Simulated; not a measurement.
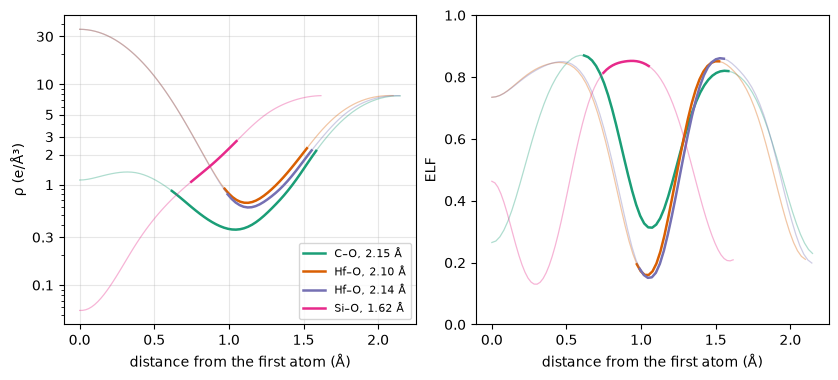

*Hf$_{5}$Si$_{6}$CO$_{24}$ (cell with a defect). Valence pseudo-density and ELF along straight lines between neighbouring atoms. Thin, pale parts lie inside the atomic spheres.*

These are results of an electronic-structure code, DFT PBE, scalar-relativistic, plane waves, PAW, not measurements.

In a PAW calculation such maps are meaningful between the atoms, not at the nuclei.

```
C Hf Si O
1.0
    -6.64491    0.00000    0.00000
     0.00000    6.64491    0.00000
     3.32245   -3.32245   -9.02242
C Hf Si O
1 5 6 24
Direct
  0.00000 0.00000 0.00000
  0.33313 0.33313 0.66626
  0.66687 0.66687 0.33374
  0.25000 0.75000 0.50000
  0.58298 0.08298 0.16596
  0.91702 0.41702 0.83404
  0.75000 0.25000 0.50000
  0.08351 0.58351 0.16703
  0.41649 0.91649 0.83297
  0.83459 0.83459 0.66917
  0.16541 0.16541 0.33083
  0.50000 0.50000 0.00000
  0.88906 0.69590 0.77812
  0.22699 0.04256 0.45399
  0.56078 0.37776 0.12156
  0.62284 0.30916 0.61832
  0.95989 0.64391 0.28782
  0.29727 0.97900 0.95800
  0.99548 0.30916 0.61832
  0.32792 0.64391 0.28782
  0.66073 0.97900 0.95800
  0.22699 0.41143 0.45399
  0.56078 0.74381 0.12156
  0.88906 0.08222 0.77812
  0.95744 0.77301 0.54601
  0.30410 0.11094 0.22188
  0.62224 0.43922 0.87844
  0.69084 0.37716 0.38168
  0.02100 0.70273 0.04200
  0.35609 0.04011 0.71218
  0.69084 0.00452 0.38168
  0.02100 0.33927 0.04200
  0.35609 0.67208 0.71218
  0.91778 0.11094 0.22188
  0.25619 0.43922 0.87844
  0.58857 0.77301 0.54601
```

**Compare the contacts.**

C–O (2.15 Å): the density is about 0.36 e/Å³ at the midpoint; the ELF peaks at about 0.85 in the valence shell of C, 0.6 Å from its nucleus, and drops to about 0.30 between the two atoms.
Hf–O (2.10 Å): the density is about 0.71 e/Å³ at the midpoint; the ELF peaks at about 0.85 in the valence shell of O, 0.6 Å from its nucleus, and drops to about 0.15 between the two atoms; no shared electron pair shows on this line.
Hf–O (2.14 Å): the density is about 0.63 e/Å³ at the midpoint; the ELF peaks at about 0.85 in the valence shell of O, 0.6 Å from its nucleus, and drops to about 0.15 between the two atoms (no localised pair shows between them).
Si–O (1.62 Å): the density is about 1.3 e/Å³ at the midpoint; the ELF peaks at about 0.85 between the atoms.

The PBE relaxation behind this (36 atoms in its input) took 26 s of wall time on 8 threads of Arm Neoverse V2, with a peak memory of 1.6 GiB. Command: `dft run input.yaml --threads 8 --pin off --max-ram 16384MiB --backend cpu --events-out ev --progress --plain --runs-dir out`. The host was shared with other jobs. The program was a development build.
